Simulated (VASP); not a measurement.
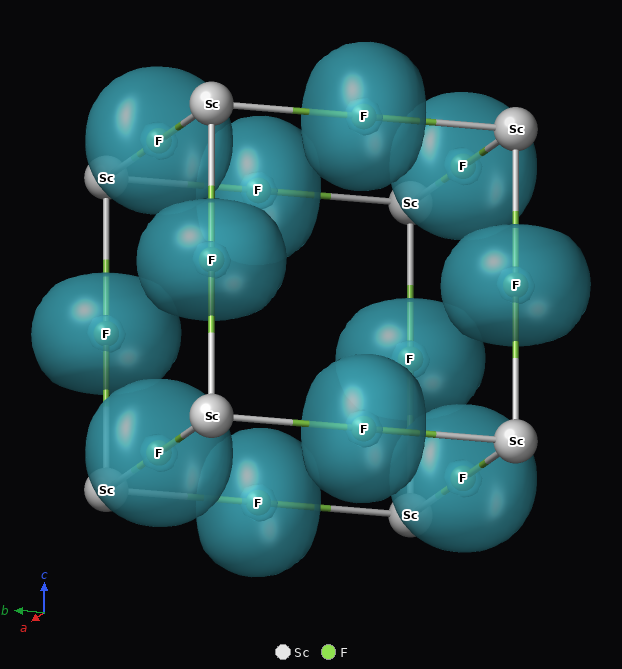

Figure 1: ScF3. Isosurface of the electron localisation function at 0.65 (cyan), seen at an oblique angle. Core shells and regions of very low density are left out. Sticks mark near contacts.

Space group Pm-3m (the symbol depends on the tolerance); changed on purpose from its base cell (volume × 0.88, shape and atoms relaxed); computed pressure about 16 GPa in this cell.

These are results of Kohn-Sham DFT of a periodic cell, PBE, VASP PAW PBE potentials, recommended in VASP 6.6.1, not measurements.

In a PAW calculation such maps are meaningful between the atoms, not at the nuclei.

```
Sc F
1.0
     2.75257   -1.58920   -2.24853
     0.00000    3.17839   -2.24853
     2.75257    1.58920    2.24853
Sc F
1 3
Cartesian
  0.0000 0.0000 0.0000
  4.1288 -0.7945 -1.1243
  4.1288 3.9728 -1.1243
  0.0002 1.5892 -1.1243
```

Q: Where are the electrons localised?

A: At this value the surface marks out three regions wrapped around F (the valence shell of each), counted in one cell of 4 atoms. Regions shared between cells count once.

Values along some short contacts:
Sc–F (1.95 Å): the ELF peaks at about 0.80 in the valence shell of F, 0.6 Å from its nucleus, and drops to about 0.15 between the two atoms; no localised pair shows between them.

Q: Does the calculation make it a metal, or give it a gap?

A: It is gapped, with a Kohn–Sham gap of 6.8 eV at the computed k-points, an upper bound to the gap of this method.

Timing: the PBE single point behind this (4 atoms in its input) took 76 s on one MPI rank of Intel Xeon Platinum 8375C (Ice Lake). Launch command: `mpirun -np 1 vasp_std > vasp.out`. The host was shared with other jobs, which can slow a run.
